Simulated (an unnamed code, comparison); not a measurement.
System: BaY₂ZnO₅, space group Pnma (No. 62).

Method: density functional and related methods for the ideal system with static nuclei, beside a published experiment (unnamed code).

method LDA; wave cutoff 420 eV; k mesh 2x4x4.

The measurement: x-ray powder Rietveld refinement; powder.

What does the calculation give for the comparison of calculated and measured values of the lattice constant? The cases: c; a; b.

The mean deviation, computed less measured, is −0.14 Å and the mean absolute deviation 0.14 Å; every computed value is too low. The largest miss is that of a: 12.13 computed against 12.34 Å measured. The values, computed (measured): c 6.95 (7.07); a 12.13 (12.34); b 5.62 (5.71).

```csv
value,computed lattice constant (Å),measured
c,6.95,7.07
a,12.13,12.34
b,5.62,5.71
```

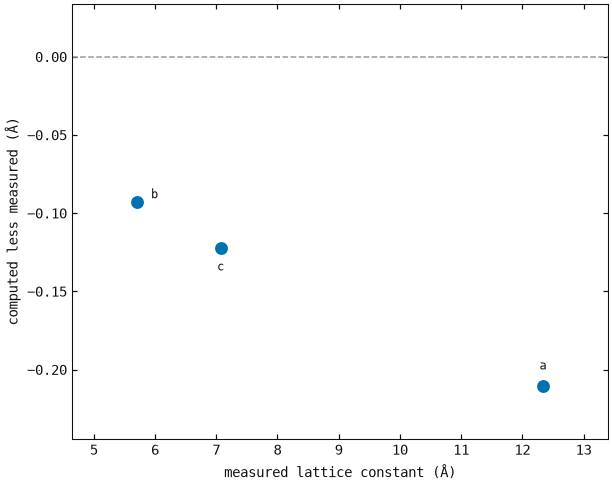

The deviations are plotted against the measured values.

Notes kept with the whole set of runs made for this paper; some concern runs or levels that aren't shown here:
- Cells, moduli and phonons were computed without spin-orbit coupling.
- Plain PBE (with or without D3, U or spin-orbit coupling) is not among the levels shown.
- r2SCAN is not among the levels shown.

Cost: 5 of the runs behind this (unnamed code; inputs of 36 atoms) took 35 s to 7 min of wall time each (median 4.9 min), on 8 threads of Intel Xeon at 2.5 GHz (Skylake/Cascade Lake). Of these: LDA single point, 35 s; LDA cell relaxation (2 runs), 4.9 to 7 min each. Each time covers all that its run computed. The hosts were shared, and the unnamed code was a development build.
